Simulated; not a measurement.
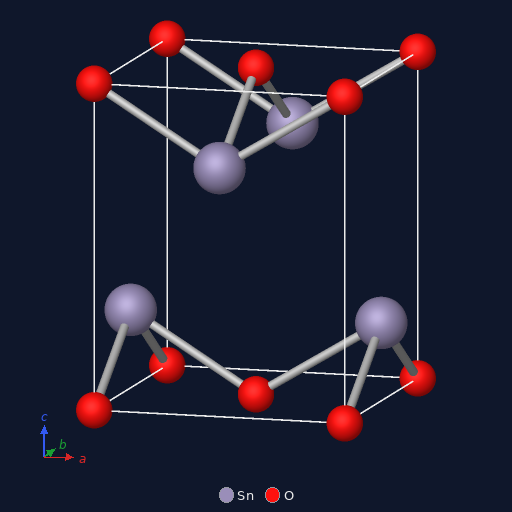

System: SnO, space group P4/nmm (No. 129). The picture shows the conventional cell.

The given structure:
```yaml
crystal:
  lattice:
    - [3.80200, 0.00000, 0.00000]
    - [0.00000, 3.80200, 0.00000]
    - [0.00000, 0.00000, 4.83600]
  atoms:
    - { symbol: Sn, position: [0.00000, 0.50000, 0.23850] }
    - { symbol: Sn, position: [0.50000, 0.00000, 0.76150] }
    - { symbol: O, position: [0.00000, 0.00000, 0.00000] }
    - { symbol: O, position: [0.50000, 0.50000, 0.00000] }
```

Method: periodic Kohn-Sham DFT of a crystal at fixed atoms, scaled to the stated factor times the given cell; pressure positive in compression, energy less spherical unpolarised free atoms. Level: PBE.

- method: all-electron LAPW
- relativity: scalar
- k mesh: 8×8×6
- occupations: Fermi–Dirac
- smearing width: 0.01 eV
- basis error target: 1 (meV/atom)
- nucleus: Gaussian

V(given) is 17.48 Å³/atom.

What does the calculation give for the energy less free atoms and pressure against V/V(given)? The V/V(given) takes the values 0.94, 0.98, 1.01, 1.04.

The energy less free atoms falls from −5.6173 eV/atom at V/V(given) 0.94 to −5.6766 eV/atom at 1.04. The pressure falls from 11.4 GPa at V/V(given) 0.94 to 0.4 GPa at 1.04.

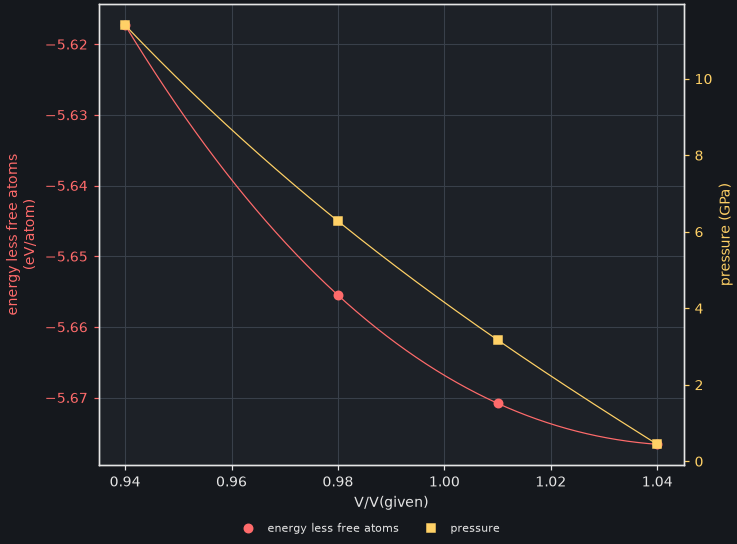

Keep in mind: small gap, it may come from the mesh; the volumes run don't bracket the minimum of the energy, so any equilibrium value is extrapolated; the atomic fractions, and in a volume scan the shape, are frozen while scaling, which makes layered, chain and framework solids too stiff.

Time and hardware: 4 timed runs behind this (inputs of 4 atoms) took 53 to 61 s of wall time each, on one thread of Intel Xeon Platinum 8488C (Sapphire Rapids). Launch command: `dft run input.yaml --threads 1 --pin off --max-ram 4096MiB --backend cpu --events-out ev --progress --plain --runs-dir out`. The hosts were shared, and the program was a development build.
